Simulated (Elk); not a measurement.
Take the following structure.

```
CELL_PARAMETERS angstrom
4.02800 0.00000 0.00000
0.00000 4.02800 0.00000
0.00000 0.00000 3.98772
ATOMIC_POSITIONS crystal
F 0.50000 0.00000 0.00000
F 0.00000 0.50000 0.00000
F 0.00000 0.00000 0.50000
Li 0.00000 0.00000 0.00000
F 0.50000 0.50000 0.50000
Li 0.50000 0.50000 0.00000
Li 0.50000 0.00000 0.50000
Li 0.00000 0.50000 0.50000
```

Question: Give a crystallographic description of this input.

Answer: Chemical formula LiF. Strictly the space group is I4/mmm (No. 139, within 0.01 Å). It is a distorted form of a face-centred cubic structure, space group Fm-3m (No. 225) within 0.25 Å: rock salt (NaCl type). In the cell are 4 Li, 4 F, which makes 4 formula units. F bonds to six Li in an octahedral arrangement at 1.99 to 2.01 Å. Around each Li lie six F in an octahedral arrangement at 1.99 to 2.01 Å. The bonds build a three-dimensional framework.

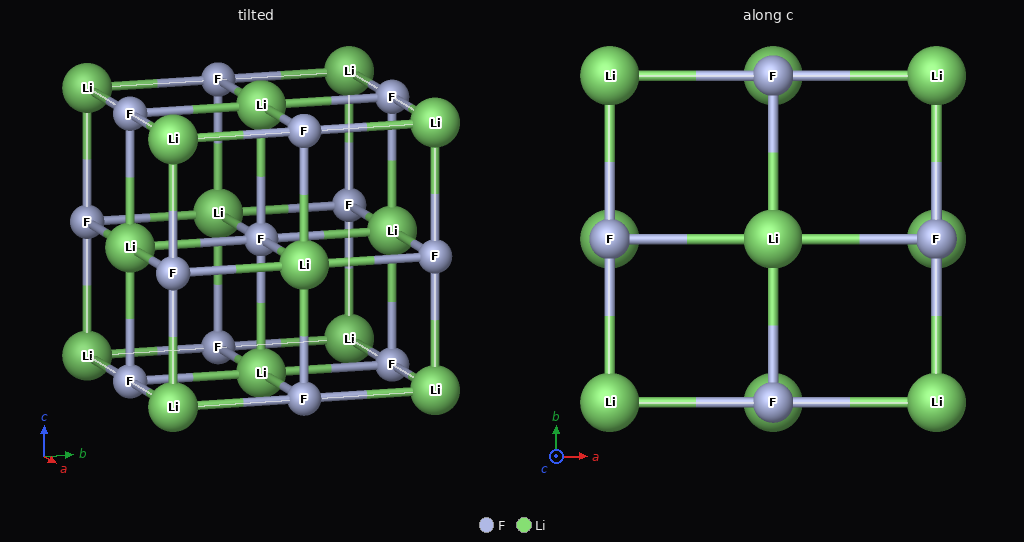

The figure gives a ball-and-stick picture of the atoms, viewed slightly off an axis and along the c axis. Thin lines show the drawn cell (a repeat of the simulation cell), with boundary atoms drawn in all their periodic places.

Starting structure: a structure as deposited in the Crystallography Open Database. The cell was then strained or its atoms displaced on purpose. It was run through Elk as a DFT input.

The Elk run behind this (2 atoms in its input) needed 47 s of wall time on one thread of Arm Neoverse N1. The command was `OMP_NUM_THREADS=1 elk`. The host was shared, so the time is rough.
